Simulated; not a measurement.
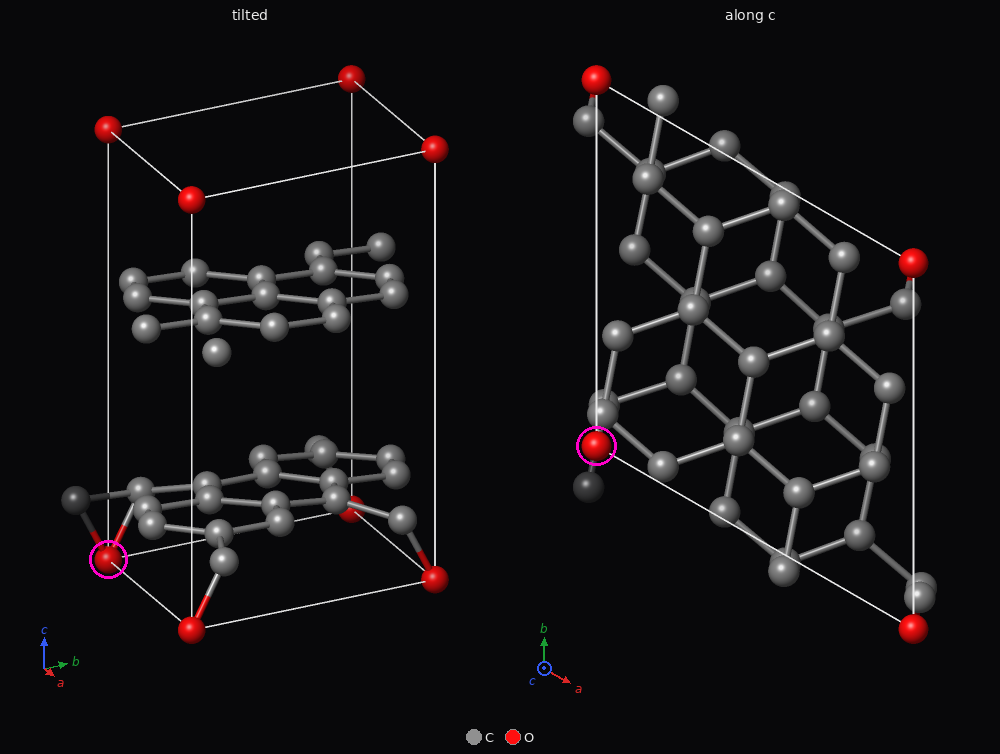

Drawn in the ball-and-stick manner and seen slightly off an axis and along the c axis. Lines trace the edges of the simulation cell. The neighbours of the ringed atom that lie outside the box are added in fainter colours.

The composition is C$_{28}$O.

Question: What extended units do the bonds make?

Answer: The contacts within bonding distance build C14O and C layers parallel to (001).

Question: What is the environment of the ringed atom?

Answer: It is the only oxygen atom in the cell, bonded to two C in a bent arrangement.

Origin of the cell: a structure listed in the Materials Project, repeated into a supercell with a point defect put in. Later steps of the study changed the cell or its atoms. The atoms were relaxed in a fixed cell with DFT PBE, scalar-relativistic, plane waves, PAW.

Cost: a run of the PBE relaxation behind this (29 atoms in its input) needed 4.2 min (wall time) on 4 threads of Intel Xeon Platinum 8488C (Sapphire Rapids), with a peak memory of 1.3 GiB. The host was shared, and the program was a development build.
